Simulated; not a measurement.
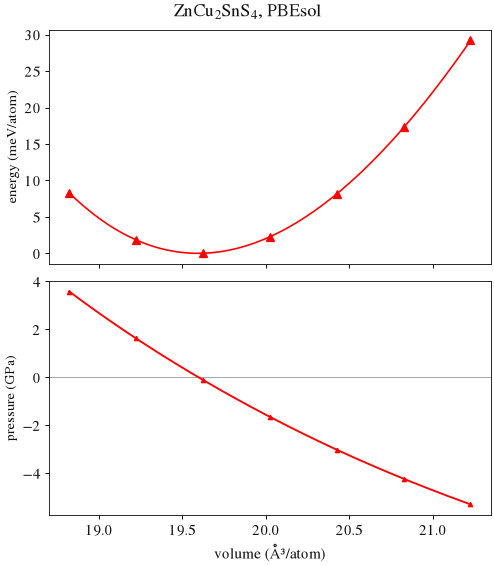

The figure shows the energy and pressure against volume for ZnCu₂SnS₄, space group I-4 (No. 82).

Structure:
```
CELL_PARAMETERS angstrom
-2.71710 2.71710 5.42480
2.71710 -2.71710 5.42480
2.71710 2.71710 -5.42480
ATOMIC_POSITIONS crystal
Sn 0.50000 0.50000 0.00000
Zn 0.25000 0.75000 0.50000
Cu 0.75000 0.25000 0.50000
Cu 0.00000 0.00000 0.00000
S 0.62799 0.62839 0.51280
S 0.88481 0.37201 0.00040
S 0.11559 0.11519 0.48720
S 0.37161 0.88441 0.99960
```

Method: all-electron LAPW DFT, no spin polarisation; energies at scaled volumes of the given cell, shape and fractions fixed, counted from the fit's minimum, third-order Birch-Murnaghan fit. Level: PBEsol.

- k mesh: 7×7×7
- occupations: Fermi–Dirac
- smearing width: 0.05 eV
- potentials: all electron LAPW, scalar relativistic
- program settings: basis error eV/atom 0.001

> How stiff is the solid, and where is its volume at rest?

A third-order Birch–Murnaghan fit gives V0 = 19.59 Å³/atom, B0 = 80.6 GPa and B′ = 4.9.

> How does the pressure vary with volume?

It falls from 3.58 GPa at volume 18.82 Å³/atom to −5.30 GPa at 21.23 Å³/atom, and changes sign near 19.60 Å³/atom.

Note: the atomic fractions, and in a volume scan the shape, are frozen while scaling, which makes layered, chain and framework solids too stiff.

Cost: a run of the PBEsol equation of state behind this (8 atoms in its input) took 23 min of wall time on 4 threads of Arm Neoverse V1. The host was shared, so the time is rough. The program was a development build.
